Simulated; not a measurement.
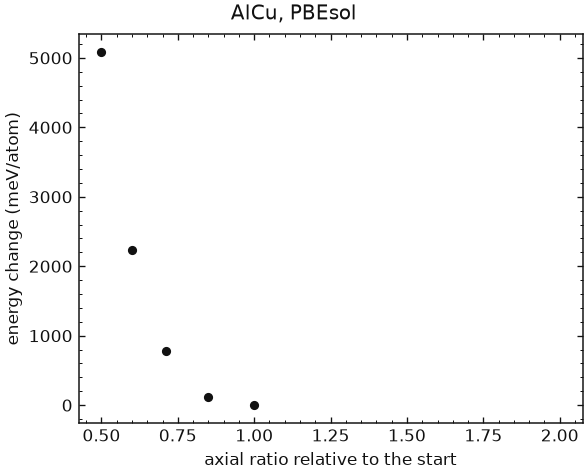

The figure shows the energy change against relative axial ratio for AlCu, space group Pm-3m (No. 221).

Structure:
```yaml
crystal:
  lattice:
    - [2.99751, 0.00000, 0.00000]
    - [0.00000, 2.99751, 0.00000]
    - [0.00000, 0.00000, 2.99751]
  atoms:
    - { symbol: Al, position: [0.00000, 0.00000, 0.00000] }
    - { symbol: Cu, position: [0.50000, 0.50000, 0.50000] }
```

Computed with an electronic-structure code: deformation of a crystal at fixed volume, lengths along the axis scaled against those across it, fractional coordinates fixed, by plane-wave density functional theory with PAW datasets, free energies less that of the undisturbed cell; scalar-relativistic. Level: PBEsol, no spin polarisation.

- wave cutoff: 420 eV
- k mesh: 18×18×18
- occupations: Gaussian
- smearing width: 0.15 eV
- k shift: (0, 0, 0) (mesh steps)
- start: as given
- path: trigonal
- axis direction: (0.5774, 0.5774, 0.5774) (Cartesian unit vector)

The points at relative axial ratio 1.41 and 2.00 are left out of the plot. What values does the calculation give there?

```csv
axial ratio relative to the start,energy change (meV/atom)
1.41,251
2.00,496
```

Caveats: atoms far too close at some points of the scan; reference crystal is not relaxed.

Run times: 7 of the runs behind this (PBEsol single point; inputs of 2 atoms) needed 6.6 to 24 s of wall time each (median 18 s), on one thread of AMD EPYC 7R43 (Zen 3), where recorded. Some hosts were shared, so the times are rough. The program was a development build.
